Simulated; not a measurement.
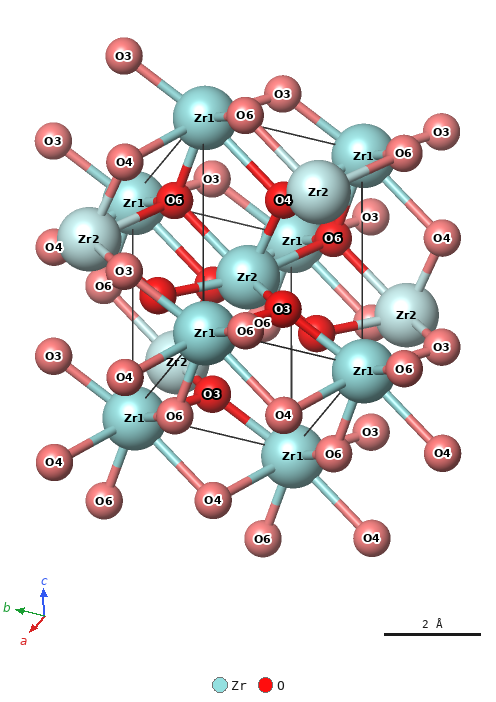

Figure 1. The structure as given in the input (ball-and-stick view of the cell of the calculation, seen at an oblique angle; neighbours outside the cell are drawn fainter; atoms are numbered from 1 in the order of the input).

**Single-point calculation, with input and output: ZrO2**

System: ZrO2 (6 atoms in the cell).
Method: DFT PBE, scalar-relativistic, plane waves, PAW, no spin polarisation.

The structure derives from an entry of the Crystallography Open Database. It belongs to a series of runs on one base structure; here: all atoms moved at random, sigma 0.1 A a component, cell strained at random, sigma 0.01. Figures and captions count atoms from 1; the log counts them from 0 in places.

Input file:
```yaml
crystal:
  lattice:
    - [3.5533405779, 0.0078473733, -0.0469316944]
    - [0.0078473733, 3.6518196771, 0.002208311]
    - [-0.068464479, 0.0032215087, 5.3072055865]
  atoms:
    - { symbol: Zr, position: [0.0062608686, -0.0139683713, -0.0181031586] }
    - { symbol: Zr, position: [0.4835336373, 0.5037134608, 0.5158695622] }
    - { symbol: O, position: [-0.004607224, 0.5005487211, 0.1748508136] }
    - { symbol: O, position: [-0.0151119403, 0.5010907719, 0.6771249639] }
    - { symbol: O, position: [0.5425710153, 0.0447917731, 0.3578995784] }
    - { symbol: O, position: [0.4873536431, -0.0361763555, 0.7923582404] }
basis:
  ecutwfc: 420
kpoints:
  mp_grid: { grid: [6, 6, 4] }
hamiltonian:
  xc: pbe
scf:
  occupations: { method: gaussian, width: 0.05 }
output:
  forces: true
  stress: true
  eigenvalues: true
```

Run on 1 thread of Arm Neoverse V2, 112 GiB of memory available, shared host.

Run as:
```bash
dft run input.yaml --threads 1 --pin off --max-ram 2560MiB --backend cpu --events-out ev --progress --plain --runs-dir out
```

What the program printed:
```
Engine: dft, aarch64-unknown-linux-gnu
Pseudopotentials: kind: paw
Pseudopotential: Zr, paw, valence charge 12, recommended cutoff 420 eV (normal), Zr.paw
Pseudopotential: O, paw, valence charge 6, recommended cutoff 420 eV (normal), O.paw
Functional definition: PBE
  parameter kappa = 0.804
  parameter beta = 0.06672455060314922
  exchange = pbe_x(kappa = kappa, mu = beta*pi^2/3)
  correlation = pbe_c(beta = beta)
Crystal: 6 atoms, lattice volume = 68.855 Å³
Basis set: ecut = 420 eV, 1345 PW (Γ), exchange–correlation on 48×50×72 points (8 copies of the dense FFT grid, shifted against one another)
Bands: 30, of which v1, the nominal top of the filled ones, is band 24 counted from 1 (23 counted from 0)
Symmetry: 1 space group operations
Space group: P1 (ITA 1), of the structure as read, at distance tolerance 4.1e-5 Å
k-points: 76 of 144 (time reversal used)
Non-local potential: Zr, projectors of the file, l = 0: 3, l = 1: 2, l = 2: 2, l = 3: 2
Non-local potential: O, projectors of the file, l = 0: 2, l = 1: 2, l = 2: 1
PAW form: soft (Blöchl's): semilocal exchange-correlation on the pseudo side does not see the compensation charge
PAW one-centre angular grid: Zr, 590 points (default); XC on 64 Gauss nodes
PAW one-centre angular grid: O, 110 points (default); XC on 64 Gauss nodes
Initial density: superposition of atomic densities (neutral atoms: chi_scale 0, normalization atom), corrected by the library's trained network
Initial wavefunctions: pseudopotential atomic-orbital guess
Functional: x = pbe(κ = 0.804, μ = 0.2195149727645171), c = pbe(β = 0.06672455060314922)
SCF iter   1: F=—  HF=-10646.702025 eV  |F-HF|=—  |Δ(HF+E_count)|=         —  Δρ=3.83e-3  dr2=5.02e-3  ethr=1.77e-3  ⟨swp⟩=5.6  Hψ=9610  notcnv=0
preconditioner: auto → Resta (q_TF=auto, 2.569 Å⁻¹)  ε∞=4.1  [insulator: Δε(μ)=3.877 eV  Ē_g=16.756 eV  σ=0.050 eV  W_gap=1.00  n_scr=20 (ndim 8)  ℏωp=29.7 eV  f_vac=0.013  D(μ)=0.00/eV (n_scr^D=0)  ε∞_Penn≈4.1]
SCF iter   2: F=—  HF=-10646.701819 eV  |F-HF|=—  |Δ(HF+E_count)|=   2.06e-4  Δρ=1.97e-3  dr2=8.96e-4  ethr=1.05e-5  ⟨swp⟩=2.0  Hψ=4682  notcnv=0
SCF iter   3: F=—  HF=-10646.702111 eV  |F-HF|=—  |Δ(HF+E_count)|=   2.92e-4  Δρ=9.20e-4  dr2=2.57e-4  ethr=1.87e-6  ⟨swp⟩=2.0  Hψ=3154  notcnv=0
automatic band count: iteration 3 solves 29 bands in place of 30: the levels show a gap, and the empty bands left out lie too high to hold charge; the band table lists the bands solved (type scf.n_extra_bands for more)
SCF iter   4: F=—  HF=-10646.702261 eV  |F-HF|=—  |Δ(HF+E_count)|=   1.50e-4  Δρ=1.33e-4  dr2=9.29e-6  ethr=5.35e-7  ⟨swp⟩=2.7  Hψ=3750  notcnv=0
SCF iter   5: F=—  HF=-10646.702250 eV  |F-HF|=—  |Δ(HF+E_count)|=   1.11e-5  Δρ=1.04e-4  dr2=5.89e-6  ethr=1.94e-8  ⟨swp⟩=2.0  Hψ=3321  notcnv=0
SCF iter   6: F=—  HF=-10646.702249 eV  |F-HF|=—  |Δ(HF+E_count)|=   7.42e-7  Δρ=1.75e-5  dr2=1.43e-7  ethr=1.23e-8  ⟨swp⟩=2.0  Hψ=3192  notcnv=0
SCF iter   7: F=-10646.702249 eV  HF=-10646.702249 eV  |F-HF|=2.22e-8  |Δ(HF+E_count)|=   1.34e-7  Δρ=9.53e-6  dr2=4.80e-8  ethr=2.08e-10  ⟨swp⟩=5.6  Hψ=7612  notcnv=0
SCF 1 converged in 7 iterations: F = -10646.702249 eV  dr2 = 4.80e-8
  greatest PAW one-centre occupation: 0.995 electrons in one spin orbital (limit 2), on the Zr atom at site 1 (counted from 0), in its partial waves of l = 0
```

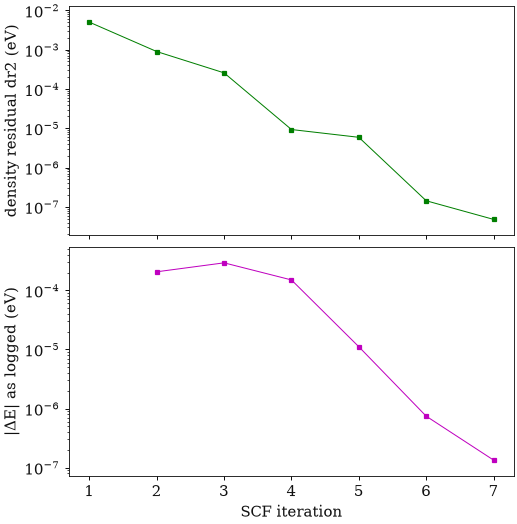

Figure 2. Convergence of the self-consistent field: density residual dr2 and size of the energy change against the SCF iteration. The residual falls at every step.

```
SCF converged after 7 iterations
Free energy (F): -10646.702249 eV
Harris-Foulkes:  -10646.702249 eV  (|F-HF|=2.22e-8)
Internal energy: -10646.702249 eV  (E = F + TS)
E sigma→0 (E₀):  -10646.702249 eV
Fermi energy:    12.952927 eV
--- Per-component energies (eV) ---
  E_band       = -159.717525
  E_kinetic    = 1380.336229
  E_local      = -2462.554348  (includes V_loc(G=0)·N_el)
  E_nonlocal   = 344.053785
  E_hartree    = 822.881125
  E_xc         = -624.499688
  E_vxc        = -766.379417  (∫ρ·V_xc dr)
  E_paw        = -6538.601199  (= ΣΔE_a)
  E_vpaw       = -300.950564  (= ΣTr[D̂ρ^β])
  E_aug_tail   = 0.009972  (compensation charges beyond the density's cutoff)
  E_ewald      = -3568.328125
  E_smearing   = -0.000000  (= −TS)
  E_closure    = -0.000000  (closes the sum)
  Σ components = -10646.702249   (vs F -10646.702249, Δ=0.00e0)
--- Forces (eV/Å), atoms counted from 1 ---
  atom   1  Zr    -0.75707952     0.22010123     1.70976853
  atom   2  Zr    -0.53130933     1.92529395    -2.31444690
  atom   3  O      0.69810632     0.52849046    -0.59885863
  atom   4  O      0.58768711    -0.41191424     2.01415037
  atom   5  O     -0.35828716    -3.26600769    -3.08121978
  atom   6  O      0.36083801     1.00413972     2.27062845
  max |Σ_I F_I| component: 1.03e-4 eV/Å
--- Stress (GPa, compression-positive) ---
       18.960931      -1.174403      -1.754601
       -1.174403       5.282854       2.676968
       -1.754601       2.676968      12.870761
  P = ⅓ Tr σ = 12.3715 GPa (123.715 kbar)
--- Band table (eV; the first three rows and the last of 76) ---
  k-point 0: bands = ["-36.8819", "-36.0281", "-15.2366", "-14.9070", "-14.8202", "-14.3861", "-14.1887", "-14.0987", "-6.7703", "-5.8612", "-4.8673", "-4.4989", "6.0814", "6.1606", "6.3887", "6.4841", "8.5361", "8.8080", "9.1522", "9.3797", "9.5683", "10.2189", "10.7522", "10.8620", "14.8816", "15.4711", "16.1230", "16.7657", "17.4430"]
  k-point 1: bands = ["-36.8816", "-36.0285", "-15.1963", "-14.9044", "-14.8170", "-14.4392", "-14.1937", "-14.1048", "-6.5920", "-5.8108", "-5.0971", "-4.5419", "6.3311", "6.4566", "6.5310", "6.7991", "8.0156", "8.2122", "9.0029", "9.6915", "9.7812", "10.0781", "10.2511", "10.8930", "14.9815", "15.6610", "16.0232", "16.8509", "17.8246"]
  k-point 2: bands = ["-36.8813", "-36.0288", "-15.1495", "-14.9017", "-14.8138", "-14.4999", "-14.1984", "-14.1101", "-6.3503", "-5.7444", "-5.3902", "-4.6003", "6.6071", "6.6640", "6.9564", "7.3788", "7.5707", "7.8866", "8.3766", "8.9911", "10.0154", "10.1528", "10.2372", "10.9145", "15.1018", "15.8788", "15.9027", "16.9506", "18.2174"]
  k-point 75: bands = ["-36.8481", "-35.9882", "-15.4130", "-15.1913", "-14.9514", "-14.8234", "-14.6979", "-14.1923", "-5.4556", "-4.9246", "-4.7019", "-4.1555", "6.0454", "6.3989", "7.4408", "7.5021", "8.2874", "8.4724", "8.7526", "9.0581", "9.2837", "9.8520", "10.4622", "10.6739", "15.5191", "15.6584", "16.3418", "16.6052", "16.7075"]
```

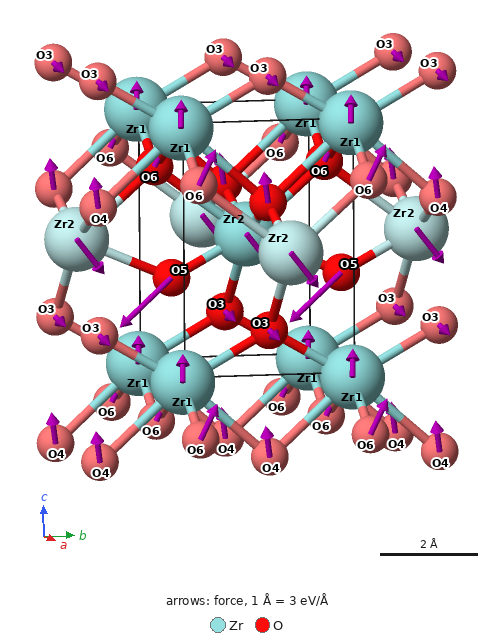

Figure 3. Forces on the atoms as pink arrows (ball-and-stick view of the cell of the calculation, seen slightly off an axis; neighbours outside the cell are drawn fainter; atoms are numbered from 1 in the order of the input). The largest act on O5 (4.50 eV/Å); Zr2 (3.06 eV/Å); O6 (2.51 eV/Å); O4 (2.14 eV/Å), among others. The geometry is not a stationary point of this energy.

Results in brief:

- outcome: converged
- space group (tolerance 0.01 Å): P1 (1)
- electrons treated: 48
- free energy: −10646.7022 eV
- Fermi energy: 12.953 eV
- gap on the k-point mesh: 3.86 eV
- pressure: 12.37 GPa
- largest force (length of the vector): 4.504 eV/Å
- wall time: 11 s
- peak memory: 0.36 GiB
